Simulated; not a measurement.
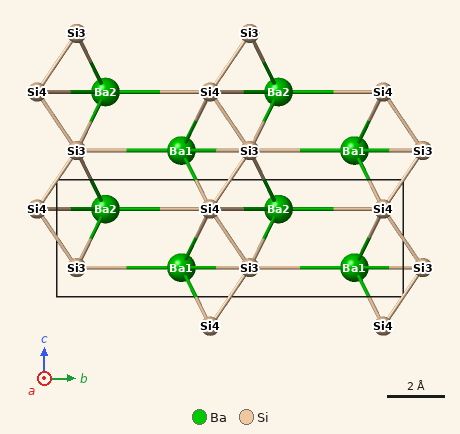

Solid BaSi (a generated structure, set up in Cmcm), before the relaxation. Style: ball-and-stick. Shown: the conventional cell (2 times the calculation's cell), repeated 1 × 1 × 2 with one cell outlined, along the a axis. Lengths and directions refer to the drawn axes.

Case: Ca → Ba on all its sites, cell and atoms relaxed.

Computed with DFT r2SCAN, scalar-relativistic, plane waves, PAW.

Input file:
```yaml
crystal:
  lattice:
    - [2.5130798055, -6.1009638082, 0.0]
    - [2.5130798055, 6.1009638082, 0.0]
    - [0.0, 0.0, 4.1275288935]
  atoms:
    - { symbol: Ba, position: [0.6403471495, 0.3596528505, 0.25] }
    - { symbol: Ba, position: [0.3596528505, 0.6403471495, 0.75] }
    - { symbol: Si, position: [0.9429184512, 0.0570815488, 0.25] }
    - { symbol: Si, position: [0.0570815488, 0.9429184512, 0.75] }
basis:
  ecutwfc: 500
kpoints:
  mp_grid: { grid: [10, 10, 10] }
hamiltonian:
  xc: r2scan
scf:
  occupations: { method: gaussian, width: 0.1 }
output:
  forces: true
  stress: true
  eigenvalues: true
relax:
  adjacent_minimum: "off"
  f_tol: 0.01
  max_steps: 60
  cell: { stress_tol: 0.1 }
```

Command:
```bash
dft run input.yaml --threads 1 --pin off --max-ram 2560MiB --backend cpu --events-out ev --progress --plain --runs-dir out
```

### Predict the outcome.

The largest moves relative to the cell, 0.015 Å, are those of Ba1 and Ba2. Ba2 goes along −b. Largest moves by element: Ba 0.015 Å, Si 0.006 Å. The drawn cell changes as follows: a 5.026 → 5.070 Å (+0.9 %), b 12.202 → 12.023 Å (−1.5 %), c 4.128 → 4.150 Å (+0.6 %); the volume changes by −0.1 %. Some distances before and after: Ba1–Si3 3.692 → 3.647 Å, Ba1–Si3 (another image) 3.481 → 3.467 Å, Ba1–Si4 3.407 → 3.420 Å, Si3–Si4 2.490 → 2.494 Å. The space group stays Cmcm (No. 63). Over 3 accepted moves (4 points after the start) the energy falls by 1.3 meV per atom. The largest force component goes from 0.065 to 0.0054 eV/Å. Pressure: −0.07 GPa at the start and −0.02 GPa at the end. The SCF was repeated once at an unchanged geometry on a basis and grid sized afresh for the cell, which shifted the energy by less than 0.05 meV per atom at most. Cost: 4.2 min on 1 thread of Arm Neoverse V2, on a shared host, peak memory 1 GiB.

History of the run:

```json
{"step": "0", "E − E(0), meV/atom": "0.00", "largest force component, eV/Å": "0.0653", "pressure, GPa": "-0.07", "volume, Å³/atom": "31.642", "note": ""}
{"step": "1", "E − E(0), meV/atom": "-1.09", "largest force component, eV/Å": "0.0401", "pressure, GPa": "0.02", "volume, Å³/atom": "31.660", "note": ""}
{"step": "2", "E − E(0), meV/atom": "-1.29", "largest force component, eV/Å": "0.0164", "pressure, GPa": "0.03", "volume, Å³/atom": "31.622", "note": ""}
{"step": "3", "E − E(0), meV/atom": "-1.33", "largest force component, eV/Å": "0.0054", "pressure, GPa": "-0.02", "volume, Å³/atom": "31.624", "note": ""}
{"step": "4", "E − E(0), meV/atom": "-1.33", "largest force component, eV/Å": "0.0054", "pressure, GPa": "-0.02", "volume, Å³/atom": "31.624", "note": "same geometry, new basis"}
```

The end point in the same view:

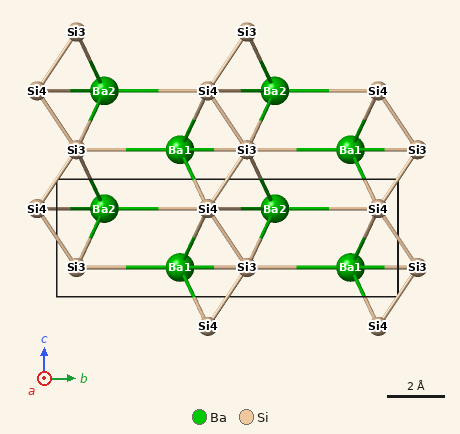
